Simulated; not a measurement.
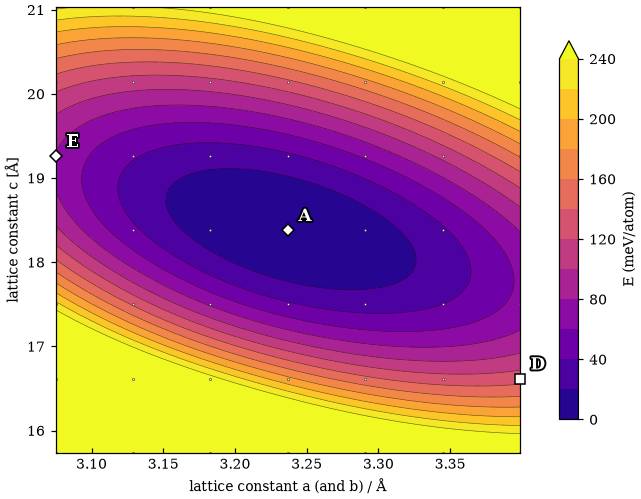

MoSe₂ (R3m, No. 160; 3 atoms in the cell). The energy is mapped over the lattice constants a and c of the conventional cell. First axis: lattice constant a (and b). Second axis: lattice constant c. Nothing is relaxed (fractional coordinates fixed). The grid has 7 × 7 points. Energies: meV/atom, counted from the lowest grid point. The band gap closes in part of the range. These are results of DFT PBEsol+D3(BJ), scalar-relativistic, plane waves, PAW, not measurements. Settings: cutoff 420 eV, k-mesh 12×12×12, gaussian smearing 0.05 eV, no spin polarisation.

Drawn: filled contours, dots at the grid points, one colour for all values above the top of the scale, lettered points. Between grid points the surface is interpolated.

**Is A the lowest point of the computed grid?**

Yes. A, at lattice constant a (and b) = 3.237 Å, lattice constant c = 18.38 Å, has the lowest energy of the grid.

**Rank the lettered points by energy, lowest first.**

A (0 meV/atom), E (79 meV/atom), D (132 meV/atom).

PAW datasets: the set soft_1.

Timing: the run behind this (3 atoms in its input) needed 12 min (wall time) on one thread of Intel Xeon 6975P-C (Granite Rapids). Command: `dft run input.yaml --threads 1 --pin off --max-ram 2048MiB --backend cpu --events-out ev --progress --plain --runs-dir out`. The host was shared, so the time is rough. The program was a development build.
